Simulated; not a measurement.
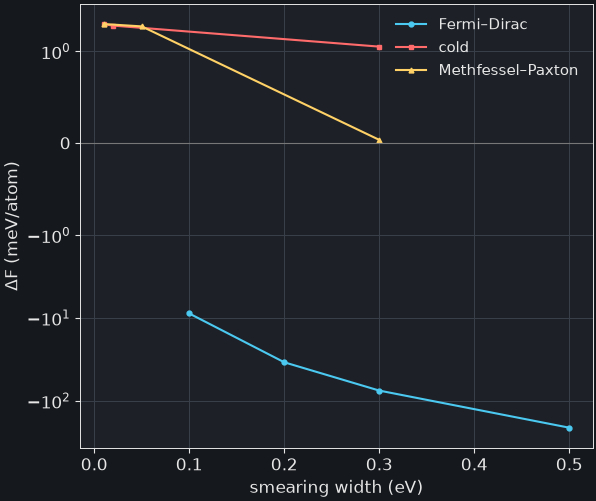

Free energy against smearing width for several smearing schemes.
ScAl₂ (Fd-3m, 6 atoms in the cell); DFT r2SCAN, scalar-relativistic, plane waves, PAW; cutoff 500 eV, 8×8×8 k-mesh.
ΔF is counted from the tetrahedron result.

How far does each scheme shift the free energy at its largest width?

Answer. Fermi–Dirac smearing: −210 meV/atom at 0.5 eV. Cold smearing: 1.1 meV/atom at 0.3 eV. Methfessel–Paxton smearing: within 1 meV/atom of zero at 0.3 eV. Plain smearing lowers the free energy by a term of second order in the width; Methfessel–Paxton and cold smearing are built to cancel that term.

Timing: 11 timed runs behind this (r2SCAN single point) took 21 to 25 s of wall time each (median 23 s), on one thread of Intel Xeon at 2.5 GHz (Skylake/Cascade Lake). Shared hosts; development build.
